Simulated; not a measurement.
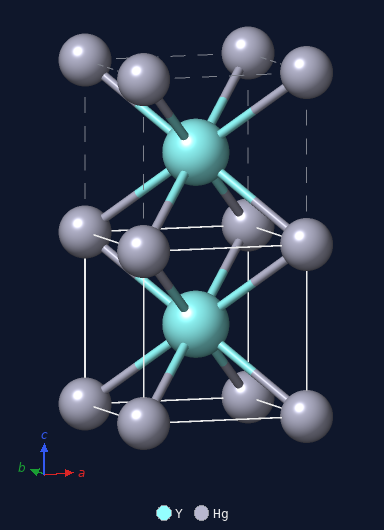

Shown here is a ball-and-stick view of the crystal, taken slightly off an axis. The structure is repeated 1×1×2 times; solid lines mark one conventional unit cell. Cell: a = 3.682 Å, b = 3.682 Å, c = 3.682 Å, α = 90.00°, β = 90.00°, γ = 90.00°.

Chemical formula YHg. Symmetry: Pm-3m (No. 221), primitive cubic lattice. This arrangement goes by the name caesium chloride (CsCl, B2) type. The cell has 2 atoms, namely 1 Y, 1 Hg. Y is surrounded by eight Hg in a cubic arrangement at about 3.2 Å. About every Hg there are eight Y in a cubic arrangement at about 3.2 Å. The bonds build a three-dimensional framework.

Starting structure: a structure as deposited in the Crystallography Open Database. Earlier steps of the study may have refined or changed the cell and positions. It was the input of a calculation with the program.

The run behind this (2 atoms in its input) needed 4.3 s (wall time) on one thread (processor not recorded). The program was a development build.
